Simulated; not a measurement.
## Geometry relaxation, with input and output: InP

- system: InP (4 atoms in the cell)
- method: DFT PBEsol, scalar-relativistic, plane waves, PAW, no spin polarisation

The structure derives from a Materials Project entry. Figures and captions count atoms from 1; the log counts them from 0 in places.

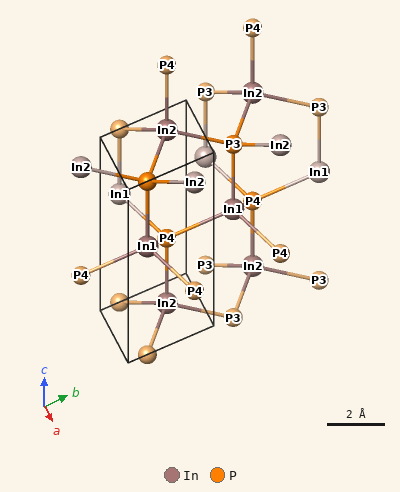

Figure 1. The input geometry (ball-and-stick view of the cell of the calculation, repeated 1 × 2 × 1, seen at an oblique angle; neighbours outside the cell are drawn fainter; atoms are numbered from 1 in the order of the input). Near neighbours in the crystal (not all of them lie inside the picture): In has 4 P at 2.55 to 2.56 Å; P has 4 In at 2.55 to 2.56 Å.

## Summary

```tsv
quantity	value
outcome	converged
space group (tolerance 0.01 Å)	P6₃mc (186)
electrons treated	36
free energy	−12531.7154 eV
Fermi energy	7.149 eV
gap on the k-point mesh	0.63 eV
pressure	−0.01 GPa
final volume	101.52 Å³
largest force (length of the vector) at the end	under 0.001 eV/Å
final cell	a = 4.149 Å, b = 4.149 Å, c = 6.811 Å, α = 90.00°, β = 90.00°, γ = 120.00°
hardware	2 threads of Intel Xeon (Granite Rapids), 64 GiB of memory available, shared host
wall time	19 s (CPU time 37 s)
peak memory	0.51 GiB
```

## Input file
```yaml
crystal:
  lattice:
    - [4.1681106533, 0.0, 0.0]
    - [-2.0840553266, 3.6096897115, 0.0]
    - [0.0, 0.0, 6.83999007]
  atoms:
    - { symbol: In, position: [0.66666667, 0.33333333, 0.50019625] }
    - { symbol: In, position: [0.33333333, 0.66666667, 0.00019625] }
    - { symbol: P, position: [0.66666667, 0.33333333, 0.87480475] }
    - { symbol: P, position: [0.33333333, 0.66666667, 0.37480475] }
basis:
  ecutwfc: 420
kpoints:
  mp_grid: { grid: [12, 12, 6] }
hamiltonian:
  xc: pbesol
scf:
  occupations: { method: gaussian, width: 0.02 }
output:
  forces: true
  stress: true
  eigenvalues: true
  write_density: true
  write_potential: true
  elf: true
  volumetric_format: npy
relax:
  adjacent_minimum: "off"
  f_tol: 0.005
  max_steps: 80
  cell: { stress_tol: 0.05 }
```

Launched with:
```bash
dft run input.yaml --threads 2 --pin off --max-ram 5120MiB --backend cpu --events-out ev --progress --plain --runs-dir out
```

## What the program printed
```
Engine: dft, x86_64-unknown-linux-gnu
Pseudopotentials: kind: paw
Pseudopotential: In, paw, valence charge 13, recommended cutoff 420 eV (normal), In.paw
Pseudopotential: P, paw, valence charge 5, recommended cutoff 420 eV (normal), P.paw
Functional definition: PBEsol
  exchange = pbesol_x
  correlation = pbesol_c
Crystal: 4 atoms, lattice volume = 102.912 Å³
Basis set: ecut = 420 eV, 1985 PW (Γ), exchange–correlation on 60×60×96 points (8 copies of the dense FFT grid, shifted against one another)
Bands: 22, of which v1, the nominal top of the filled ones, is band 18 counted from 1 (17 counted from 0)
Symmetry: 12 space group operations
Space group: P63mc (ITA 186), of the structure as read, at distance tolerance 4.7e-5 Å
k-points: 76 of 864 (time reversal used)
Non-local potential: In, projectors of the file, l = 0: 2, l = 1: 2, l = 2: 2, l = 3: 2
Non-local potential: P, projectors of the file, l = 0: 2, l = 1: 2, l = 2: 2
PAW form: soft (Blöchl's): semilocal exchange-correlation on the pseudo side does not see the compensation charge
PAW frozen core: In, regenerated for the run's functional, and the local potential with it (the file was generated under x = pbe(κ = 0.804, μ = 0.2195149727645171), c = pbe(β = 0.06672455060314922))
PAW frozen core: P, regenerated for the run's functional, and the local potential with it (the file was generated under x = pbe(κ = 0.804, μ = 0.2195149727645171), c = pbe(β = 0.06672455060314922))
PAW one-centre angular grid: In, 590 points (default); XC on 64 Gauss nodes
PAW one-centre angular grid: P, 110 points (default); XC on 64 Gauss nodes
Initial density: superposition of atomic densities (neutral atoms: chi_scale 0, normalization atom), corrected by the library's trained network
Initial wavefunctions: pseudopotential atomic-orbital guess
Functional: x = pbesol(κ = 0.804, μ = 0.12345679012345678), c = pbesol(β = 0.046)
SCF iter   1: F=—  HF=-12531.731243 eV  |F-HF|=—  |Δ(HF+E_count)|=         —  Δρ=5.44e-3  dr2=5.19e-2  ethr=1.77e-3  ⟨swp⟩=7.5  Hψ=9291  notcnv=0
preconditioner: auto → Resta (q_TF=auto, 2.290 Å⁻¹)  ε∞=3.8  [insulator: Δε(μ)=0.517 eV  Ē_g=13.118 eV  σ=0.020 eV  W_gap=1.00  n_scr=22 (ndim 8)  ℏωp=22.0 eV  f_vac=0.034  D(μ)=0.00/eV (n_scr^D=0)  ε∞_Penn≈3.8]
SCF iter   2: F=—  HF=-12531.713463 eV  |F-HF|=—  |Δ(HF+E_count)|=   1.78e-2  Δρ=2.28e-3  dr2=8.30e-3  ethr=1.44e-4  ⟨swp⟩=2.2  Hψ=2961  notcnv=0
SCF iter   3: F=—  HF=-12531.711369 eV  |F-HF|=—  |Δ(HF+E_count)|=   2.09e-3  Δρ=5.49e-4  dr2=4.01e-4  ethr=2.31e-5  ⟨swp⟩=3.7  Hψ=3565  notcnv=0
SCF iter   4: F=—  HF=-12531.711453 eV  |F-HF|=—  |Δ(HF+E_count)|=   8.39e-5  Δρ=2.11e-4  dr2=8.92e-5  ethr=1.11e-6  ⟨swp⟩=3.0  Hψ=3064  notcnv=0
SCF iter   5: F=—  HF=-12531.711509 eV  |F-HF|=—  |Δ(HF+E_count)|=   5.67e-5  Δρ=5.06e-5  dr2=4.05e-6  ethr=2.48e-7  ⟨swp⟩=2.0  Hψ=2297  notcnv=0
SCF iter   6: F=—  HF=-12531.711514 eV  |F-HF|=—  |Δ(HF+E_count)|=   4.87e-6  Δρ=9.75e-6  dr2=1.57e-7  ethr=1.12e-8  ⟨swp⟩=3.0  Hψ=3350  notcnv=0
SCF iter   7: F=-12531.711515 eV  HF=-12531.711515 eV  |F-HF|=4.00e-9  |Δ(HF+E_count)|=   3.00e-7  Δρ=3.25e-6  dr2=1.07e-8  ethr=2.78e-10  ⟨swp⟩=11.7  Hψ=12438  notcnv=0
SCF 1 converged in 7 iterations: F = -12531.711515 eV  dr2 = 1.07e-8
  greatest PAW one-centre occupation: 0.981 electrons in one spin orbital (limit 2), on the In atom at site 1 (counted from 0), in its partial waves of l = 2
relax step   1: F+E_penalty+E_count = -12531.71151461 eV  Δ(F+E_penalty+E_count) = +0.000e0 eV  max|allowed force component| = 4.412e-3 eV/Å  Δτ_max = 0.0000 Å  P = -0.883 GPa  Ω = 102.912 Å³  (7 SCF iters, dr2 threshold 1.00e-7 eV, accepted)
Crystal: 4 atoms, lattice volume = 101.185 Å³
Basis set: ecut = 420 eV, 1967 PW (Γ), exchange–correlation on 60×60×96 points (8 copies of the dense FFT grid, shifted against one another)
Initial density: handed on by an earlier stage of this run
Initial wavefunctions: those handed on with the density
iter 1 solved again at ethr=2.40e-6 eV; its pass at ethr=3.10e-3 eV (dr2=8.63e-4 eV) is discarded
SCF iter   1: F=—  HF=-12531.715859 eV  |F-HF|=—  |Δ(HF+E_count)|=         —  Δρ=7.39e-4  dr2=1.04e-3  ethr=2.40e-6  ⟨swp⟩=3.0  Hψ=10608  notcnv=0
preconditioner: auto → Resta (q_TF=auto, 2.297 Å⁻¹)  ε∞=3.8  [insulator: Δε(μ)=0.660 eV  Ē_g=13.186 eV  σ=0.020 eV  W_gap=1.00  n_scr=22 (ndim 8)  ℏωp=22.1 eV  f_vac=0.023  D(μ)=0.00/eV (n_scr^D=0)  ε∞_Penn≈3.8]
SCF iter   2: F=—  HF=-12531.715592 eV  |F-HF|=—  |Δ(HF+E_count)|=   2.68e-4  Δρ=3.37e-4  dr2=1.86e-4  ethr=2.40e-6  ⟨swp⟩=2.0  Hψ=2137  notcnv=0
SCF iter   3: F=—  HF=-12531.715571 eV  |F-HF|=—  |Δ(HF+E_count)|=   2.08e-5  Δρ=1.00e-4  dr2=1.57e-5  ethr=5.16e-7  ⟨swp⟩=2.0  Hψ=2240  notcnv=0
SCF iter   4: F=—  HF=-12531.715578 eV  |F-HF|=—  |Δ(HF+E_count)|=   7.23e-6  Δρ=2.02e-5  dr2=7.56e-7  ethr=4.37e-8  ⟨swp⟩=2.2  Hψ=2310  notcnv=0
SCF iter   5: F=-12531.715579 eV  HF=-12531.715579 eV  |F-HF|=8.02e-8  |Δ(HF+E_count)|=   8.11e-7  Δρ=7.73e-6  dr2=5.36e-8  ethr=1.11e-9  ⟨swp⟩=12.1  Hψ=14018  notcnv=0
SCF 2 converged in 5 iterations: F = -12531.715579 eV  dr2 = 5.36e-8
relax step   2: F+E_penalty+E_count = -12531.71557920 eV  Δ(F+E_penalty+E_count) = -4.065e-3 eV  max|allowed force component| = 1.423e-3 eV/Å  Δτ_max = 0.0000 Å  P = +0.218 GPa  Ω = 101.185 Å³  energy of the carried Pulay correction = +3.885e-4 eV  (5 SCF iters, dr2 threshold 4.00e-7 eV, accepted)
Crystal: 4 atoms, lattice volume = 101.522 Å³
Basis set: ecut = 420 eV, 1973 PW (Γ), exchange–correlation on 60×60×96 points (8 copies of the dense FFT grid, shifted against one another)
iter 1 solved again at ethr=1.18e-7 eV; its pass at ethr=3.10e-3 eV (dr2=4.24e-5 eV) is discarded
SCF iter   1: F=—  HF=-12531.715739 eV  |F-HF|=—  |Δ(HF+E_count)|=         —  Δρ=1.51e-4  dr2=4.21e-5  ethr=1.18e-7  ⟨swp⟩=3.0  Hψ=10532  notcnv=0
preconditioner: auto → Resta (q_TF=auto, 2.295 Å⁻¹)  ε∞=3.8  [insulator: Δε(μ)=0.633 eV  Ē_g=13.179 eV  σ=0.020 eV  W_gap=1.00  n_scr=22 (ndim 8)  ℏωp=22.1 eV  f_vac=0.026  D(μ)=0.00/eV (n_scr^D=0)  ε∞_Penn≈3.8]
SCF iter   2: F=—  HF=-12531.715728 eV  |F-HF|=—  |Δ(HF+E_count)|=   1.13e-5  Δρ=6.87e-5  dr2=7.29e-6  ethr=1.17e-7  ⟨swp⟩=2.0  Hψ=2096  notcnv=0
SCF iter   3: F=—  HF=-12531.715726 eV  |F-HF|=—  |Δ(HF+E_count)|=   1.09e-6  Δρ=2.02e-5  dr2=5.91e-7  ethr=2.03e-8  ⟨swp⟩=2.0  Hψ=2186  notcnv=0
SCF iter   4: F=-12531.715727 eV  HF=-12531.715727 eV  |F-HF|=1.32e-8  |Δ(HF+E_count)|=   1.92e-7  Δρ=5.79e-6  dr2=5.52e-8  ethr=3.65e-10  ⟨swp⟩=11.3  Hψ=12925  notcnv=0
SCF 3 converged in 4 iterations: F = -12531.715727 eV  dr2 = 5.52e-8
relax step   3: F+E_penalty+E_count = -12531.71572667 eV  Δ(F+E_penalty+E_count) = -1.475e-4 eV  max|allowed force component| = 3.697e-4 eV/Å  Δτ_max = 0.0002 Å  P = -0.006 GPa  Ω = 101.522 Å³  energy of the carried Pulay correction = +3.121e-4 eV  (4 SCF iters, dr2 threshold 1.31e-7 eV, accepted)
Initial wavefunctions: pseudopotential atomic-orbital guess (no wavefunctions were taken with the density)
iter 1 solved again at ethr=6.17e-7 eV; its pass at ethr=3.10e-3 eV (dr2=2.22e-4 eV) is discarded
SCF iter   1: F=—  HF=-12531.715420 eV  |F-HF|=—  |Δ(HF+E_count)|=         —  Δρ=1.80e-5  dr2=9.45e-8  ethr=6.17e-7  ⟨swp⟩=3.7  Hψ=14378  notcnv=0
eigensolver tolerance schedule: the retry pair's looser diagonalisation over-reported the residual by 2348.83 of it (diagonalisation noise at 0.88 of the residual, at the tolerance the schedule requests for it); recorded, not acted on — ethr = c·dr2/N_el stays at c = 1.0e-1
preconditioner: auto → Resta (q_TF=auto, 2.295 Å⁻¹)  ε∞=3.8  [insulator: Δε(μ)=0.635 eV  Ē_g=13.178 eV  σ=0.020 eV  W_gap=1.00  n_scr=22 (ndim 8)  ℏωp=22.1 eV  f_vac=0.025  D(μ)=0.00/eV (n_scr^D=0)  ε∞_Penn≈3.8]
SCF iter   2: F=—  HF=-12531.715419 eV  |F-HF|=—  |Δ(HF+E_count)|=   1.15e-6  Δρ=9.31e-6  dr2=3.75e-8  ethr=2.62e-10  ⟨swp⟩=2.8  Hψ=3326  notcnv=0
SCF iter   3: F=—  HF=-12531.715419 eV  |F-HF|=—  |Δ(HF+E_count)|=   3.29e-8  Δρ=1.45e-6  dr2=2.73e-9  ethr=1.04e-10  ⟨swp⟩=2.1  Hψ=2326  notcnv=0
SCF iter   4: F=—  HF=-12531.715419 eV  |F-HF|=—  |Δ(HF+E_count)|=   2.77e-9  Δρ=6.02e-7  dr2=4.19e-10  ethr=7.58e-12  ⟨swp⟩=2.8  Hψ=3136  notcnv=0
SCF iter   5: F=-12531.715419 eV  HF=-12531.715419 eV  |F-HF|=1.82e-12  |Δ(HF+E_count)|=  6.91e-10  Δρ=9.54e-8  dr2=8.91e-12  ethr=1.00e-12  ⟨swp⟩=6.4  Hψ=10014  notcnv=0
SCF 4 converged in 5 iterations: F = -12531.715419 eV  dr2 = 8.91e-12
  greatest PAW one-centre occupation: 0.981 electrons in one spin orbital (limit 2), on the In atom at site 0 (counted from 0), in its partial waves of l = 2
relax step   4: F+E_penalty+E_count = -12531.71541924 eV  Δ(F+E_penalty+E_count) = +3.074e-4 eV  max|allowed force component| = 3.622e-4 eV/Å  Δτ_max = 0.0000 Å  P = -0.006 GPa  Ω = 101.522 Å³  stress off target by 9.80e-3 GPa  SCF on the basis re-selected at this cell (its energy is not comparable with the rows above)  (5 SCF iters)
```

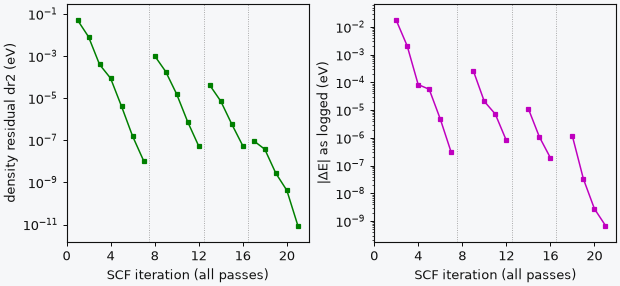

Figure 2. Convergence of the self-consistent field: density residual dr2 and size of the energy change against the SCF iteration. The dotted lines part the SCF passes of the relaxation: geometry steps, rejected trials and re-solves on a re-selected basis. The passes take 7, 5, 4 and 5 iterations.

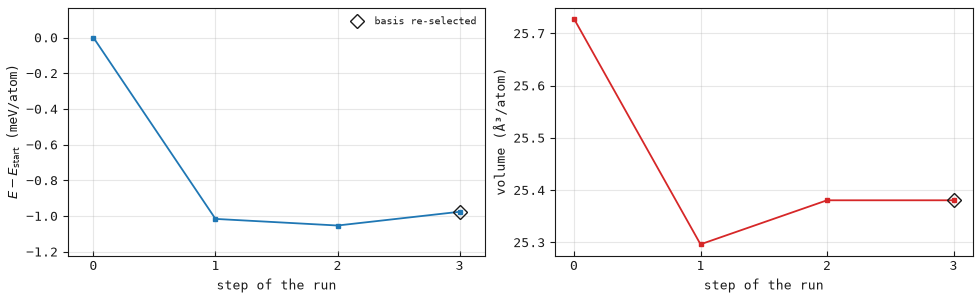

Figure 3. Progress of the relaxation, step by step (the first geometry is step 0 here and step 1 in the log). The energy falls by 1.1 meV per atom in 2 geometry steps. The largest force component goes from 0.0044 to 0.00036 eV/Å. The pressure goes from −0.88 to −0.01 GPa. No atom moves by more than 0.005 Å relative to the cell. Cell: a = b 4.168 → 4.149 Å (−0.5 %), c 6.840 → 6.811 Å (−0.4 %). Volume −1.4 %. Among the contacts that change: In1–P4 2.555 → 2.543 Å, In1–P3 2.562 → 2.551 Å. The space group stays P6_3mc (No. 186). A last SCF at the same geometry on a re-selected plane-wave basis shifts the energy by +0.1 meV per atom. (Atoms are counted from 1 in the order of the input.)

```
basis re-selected at this cell: Δ(F+E_penalty+E_count) = +3.074e-4 eV, ΔP = -0.001 GPa vs the last step (what re-selecting the basis moved, of the pressure what is left beyond the Pulay correction that the steps carried, after the strain that the cell walked since its last selection, with what the two solves' SCF thresholds leave and, on support functions, any second-order correction that the steps lacked; it is no measure of the basis error at this ecutwfc). This SCF's stress stands 9.80e-3 GPa from its target on what of the cell is left free (relax.cell.stress_tol is 5.00e-2 GPa) and its largest allowed force component is 3.62e-4 eV/Å (relax.f_tol is 5.00e-3 eV/Å): within both
SCF converged after 5 iterations
Free energy (F): -12531.715419 eV
Harris-Foulkes:  -12531.715419 eV  (|F-HF|=1.82e-12)
Internal energy: -12531.715419 eV  (E = F + TS)
E sigma→0 (E₀):  -12531.715419 eV
Fermi energy:    7.148855 eV
--- Per-component energies (eV) ---
  E_band       = -110.967877
  E_kinetic    = 626.806664
  E_local      = -2813.170689  (includes V_loc(G=0)·N_el)
  E_nonlocal   = 805.575429
  E_hartree    = 1106.833012
  E_xc         = -548.072436
  E_vxc        = -320.140594  (∫ρ·V_xc dr)
  E_paw        = -9278.157870  (= ΣΔE_a)
  E_vpaw       = -623.704813  (= ΣTr[D̂ρ^β])
  E_aug_tail   = 0.000058  (compensation charges beyond the density's cutoff)
  E_ewald      = -2432.093584
  E_core_change = 0.563997  (= ΣΔE_core)
  E_smearing   = -0.000000  (= −TS)
  E_closure    = 0.000000  (closes the sum)
  Σ components = -12531.715419   (vs F -12531.715419, Δ=0.00e0)
--- Forces (eV/Å), atoms counted from 1 ---
  atom   1  In    -0.00000000    -0.00000000    -0.00036221
  atom   2  In     0.00000000     0.00000000    -0.00036221
  atom   3  P     -0.00000000    -0.00000000     0.00036224
  atom   4  P      0.00000000     0.00000000     0.00036224
  max |Σ_I F_I| component: 5.77e-8 eV/Å
--- Stress (GPa, compression-positive) ---
       -0.004816      -0.000000       0.000000
       -0.000000      -0.004816       0.000000
        0.000000      -0.000000      -0.009802
  P = ⅓ Tr σ = -0.0065 GPa (-0.065 kbar)
--- Band table (eV; the first three rows and the last of 76) ---
  k-point 0: bands = ["-7.4751", "-7.3556", "-7.3491", "-7.3491", "-7.3269", "-7.3269", "-7.2212", "-7.2212", "-7.1874", "-7.1874", "-4.7099", "-2.9835", "1.0274", "5.7946", "5.7946", "6.7210", "6.8313", "6.8313", "7.4659", "7.9607", "10.7074", "10.7074"]
  k-point 1: bands = ["-7.4673", "-7.3639", "-7.3481", "-7.3481", "-7.3288", "-7.3288", "-7.2186", "-7.2186", "-7.1893", "-7.1893", "-4.6309", "-3.1720", "1.3558", "5.7918", "5.8524", "5.8524", "6.7460", "6.7460", "8.0331", "8.2220", "10.7784", "10.7784"]
  k-point 2: bands = ["-7.4459", "-7.3863", "-7.3448", "-7.3448", "-7.3336", "-7.3336", "-7.2116", "-7.2116", "-7.1948", "-7.1948", "-4.3999", "-3.5920", "2.1885", "4.5344", "6.0170", "6.0170", "6.5282", "6.5282", "8.2426", "8.7071", "10.9848", "10.9848"]
  k-point 75: bands = ["-7.4971", "-7.4971", "-7.2949", "-7.2949", "-7.2887", "-7.2887", "-7.2100", "-7.2100", "-7.2060", "-7.2060", "-2.4520", "-2.4520", "1.1029", "1.1029", "3.5431", "3.5431", "5.3606", "5.3606", "9.2785", "9.2785", "11.3794", "11.3794"]
--- Relaxed structure (3 steps of the walk, 3 accepted, 1 SCFs on fresh bases) ---
  F+E_penalty+E_count = -12531.71541924 eV   max|allowed force component| = 3.622e-4 eV/Å   (the final SCF, on the basis selected at the relaxed cell)
  cell:  # Å, volume = 101.5223 Å³
    - [4.148685475790211, -2.873300476463911e-11, -1.977322511161686e-46]
    - [-2.074342737870222, 3.59286701436022, 2.472507281585329e-35]
    - [0.0, -9.37029307533017e-35, 6.81098631093284]
  atoms:
    - { symbol: In, position: [0.6666666666666665, 0.33333333333333326, 0.5002244461044978] }
    - { symbol: In, position: [0.33333333333333326, 0.6666666666666665, 0.00022444610449784923] }
    - { symbol: P, position: [0.6666666666666665, 0.33333333333333326, 0.8747765538955021] }
    - { symbol: P, position: [0.33333333333333326, 0.6666666666666665, 0.37477655389550213] }
```

## Trajectory as extended XYZ (Å, eV, eV/Å), 4 frames, from step=1 to step=4
```
4
Lattice="4.1681 0.0000 0.0000 -2.0841 3.6097 0.0000 0.0000 0.0000 6.8400" Properties=species:S:1:pos:R:3:forces:R:3 step=1 energy=-12531.71152 pressure_GPa=-0.88
In    2.0841    1.2032    3.4213    0.0000   0.0000  -0.0044
In    0.0000    2.4065    0.0013    0.0000   0.0000  -0.0044
P     2.0841    1.2032    5.9837    0.0000   0.0000   0.0044
P     0.0000    2.4065    2.5637    0.0000   0.0000   0.0044
4
Lattice="4.1445 0.0000 0.0000 -2.0722 3.5892 0.0000 0.0000 0.0000 6.8022" Properties=species:S:1:pos:R:3:forces:R:3 step=2 energy=-12531.71558 pressure_GPa=0.22
In    2.0722    1.1964    3.4024    0.0000   0.0000   0.0014
In    0.0000    2.3928    0.0013    0.0000   0.0000   0.0014
P     2.0722    1.1964    5.9506    0.0000   0.0000  -0.0014
P     0.0000    2.3928    2.5495    0.0000   0.0000  -0.0014
4
Lattice="4.1487 0.0000 0.0000 -2.0743 3.5929 0.0000 0.0000 0.0000 6.8110" Properties=species:S:1:pos:R:3:forces:R:3 step=3 energy=-12531.71573 pressure_GPa=-0.01
In    2.0743    1.1976    3.4070    0.0000   0.0000  -0.0004
In    0.0000    2.3952    0.0015    0.0000   0.0000  -0.0004
P     2.0743    1.1976    5.9581    0.0000   0.0000   0.0004
P     0.0000    2.3952    2.5526    0.0000   0.0000   0.0004
4
Lattice="4.1487 0.0000 0.0000 -2.0743 3.5929 0.0000 0.0000 0.0000 6.8110" Properties=species:S:1:pos:R:3:forces:R:3 step=4 energy=-12531.71542 pressure_GPa=-0.01
In    2.0743    1.1976    3.4070    0.0000   0.0000  -0.0004
In    0.0000    2.3952    0.0015    0.0000   0.0000  -0.0004
P     2.0743    1.1976    5.9581    0.0000   0.0000   0.0004
P     0.0000    2.3952    2.5526    0.0000   0.0000   0.0004
```

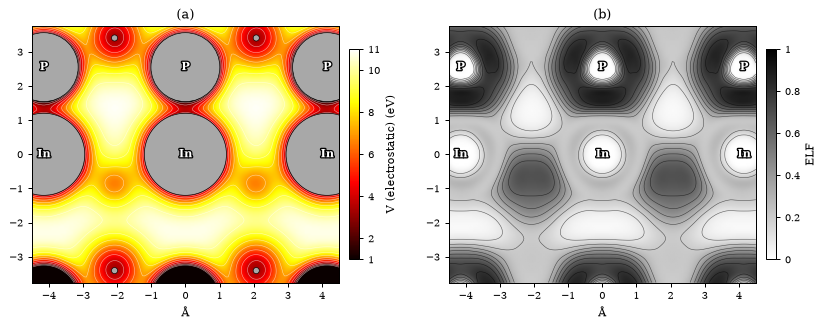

Figure 4. (a) electrostatic potential energy of an electron; (b) electron localisation function on the (010) plane of the conventional cell. Grey discs, where drawn, cover atomic cores. The plane passes through In and P nuclei. In–P (2.55 Å): the ELF is about 0.55 at the midpoint. Outside the cores the potential energy rises away from the atoms and is highest about 2.3 Å from the nearest atoms; outside the discs it spans about 10 eV, and its zero is arbitrary. The fields are those of the smooth PAW valence density.

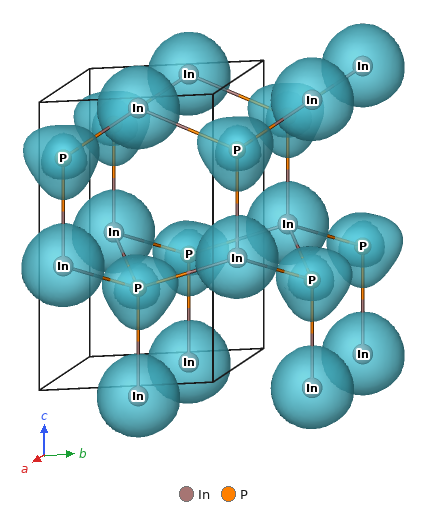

Figure 5. Isosurface of the valence pseudo-density at 0.6 e/Å³ (cyan), seen slightly off an axis. Sticks mark near contacts. The outline is the cell set on symmetry axes. At this value the density breaks into separate islands; it holds about 60 % of the electrons treated as valence (semicore included). It is pinched off along the In–P (2.54 Å) contacts. On the grid the lowest density along these lines, outside the cores, is 0.45 e/Å³ (In–P, 2.54 Å).
